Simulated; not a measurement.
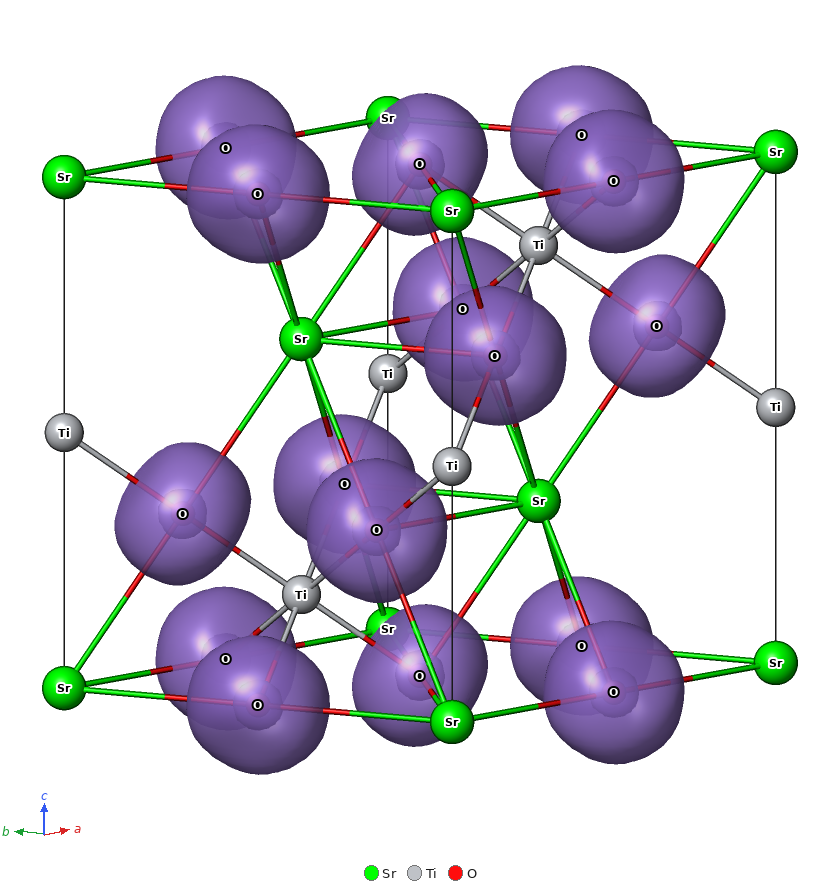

Figure 1: SrTiO3. Isosurface of the electron localisation function at 0.65 (purple), seen at an oblique angle. Only the valence region is drawn (cores and ρ < 0.01 e/Å³ removed). Sticks mark near contacts.

Space group R-3m; changed on purpose from its base cell (equal xy, yz and zx shear strains of +2 %, PAW files); computed pressure about 4 GPa in this cell; computed without spin polarisation.

Theory: DFT, PBE, PAW with the program's default frozen-core files, scalar-relativistic.

Q: What do the ELF domains correspond to?

A: The surface consists of nine regions wrapped around O (the valence shell of each), counted in one cell of 15 atoms. Regions shared between cells count once. Profiles from the grid: Ti–O (1.95 Å): the ELF peaks at about 0.85 in the valence shell of O, 0.6 Å from its nucleus, and is about 0.20 at the midpoint (no shared electron pair shows on this line). Sr–O (2.73 Å): the ELF is about 0.05 at the midpoint (a largely ionic contact).

Q: Does the calculation make it a metal, or give it a gap?

A: It is gapped, with a Kohn–Sham gap of 1.9 eV on the k-point mesh, an upper bound to the gap of this method.

Cost: the run behind this (5 atoms in its input) took 3.8 s of wall time on 2 threads of Arm Neoverse V1, with a peak memory of 0.42 GiB. Command: `dft run input.yaml --threads 2 --pin off --max-ram 6144MiB --backend cpu --events-out ev --progress --plain --runs-dir out`. The host was shared, and the program was a development build.
